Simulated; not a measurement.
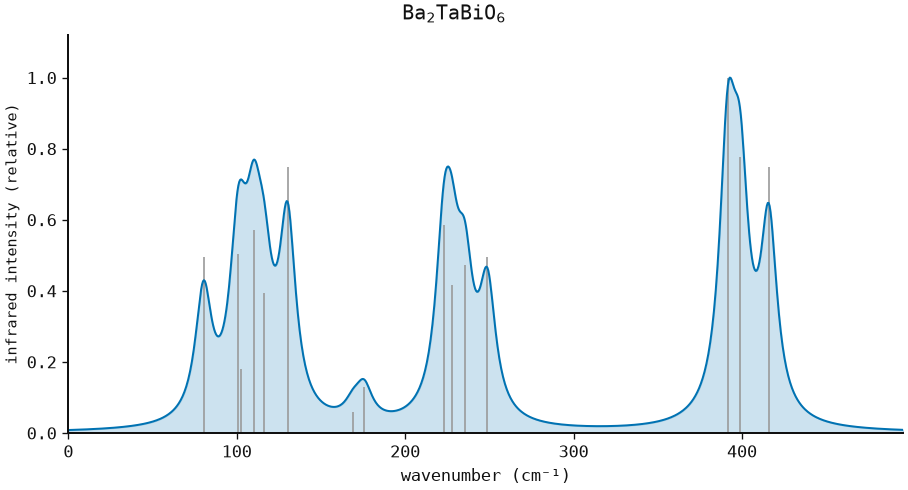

Plotted: infrared spectrum of the zone-centre phonons for Ba₂TaBiO₆, space group C2/m (No. 12). Lines are broadened by Lorentzians of 12 cm⁻¹ full width; the spectrum is scaled to its strongest line. These are zero-field (TO) frequencies; inactive modes don't show.

Structure:
```yaml
crystal:
  lattice:
    - [5.19386, -3.00442, -0.00507]
    - [5.19386, 3.00442, -0.00507]
    - [-3.50384, 0.00000, 4.97617]
  atoms:
    - { symbol: Ba, position: [0.24857, 0.24857, 0.24187] }
    - { symbol: Ba, position: [0.75143, 0.75143, 0.75813] }
    - { symbol: Ta, position: [0.50000, 0.50000, 0.00000] }
    - { symbol: Bi, position: [0.00000, 0.00000, 0.50000] }
    - { symbol: O, position: [0.69290, 0.22685, 0.18687] }
    - { symbol: O, position: [0.30710, 0.77315, 0.81313] }
    - { symbol: O, position: [0.22685, 0.69290, 0.18687] }
    - { symbol: O, position: [0.27153, 0.27153, 0.69911] }
    - { symbol: O, position: [0.77315, 0.30710, 0.81313] }
    - { symbol: O, position: [0.72847, 0.72847, 0.30089] }
```

How it was computed, with an electronic-structure code: perturbation theory at the zone centre of a relaxed insulator, optical modes (intensities summed over a level), dielectric tensors and Born charges, a negative frequency is imaginary, spin-unpolarised plane waves. Level: PBEsol, no spin-orbit coupling.

- periodic directions: 3
- potentials: PAW
- wave cutoff: 420 eV
- k mesh: 4×4×4

Which are the strongest infrared lines?

The strongest infrared line is at 391.6 cm⁻¹, followed by 399.0 (78 % of it), 415.9 (75 % of it) and 130.1 (75 % of it).

Note: empty bands loosely converged; field response not settled on the k mesh; reference bands not vouched for.

The PBEsol phonon run behind this took 69 s of wall time on one NVIDIA H100 GPU, with 2 threads of AMD EPYC 7R13 (Zen 3). The host was shared, so the time is rough. The program was a development build.
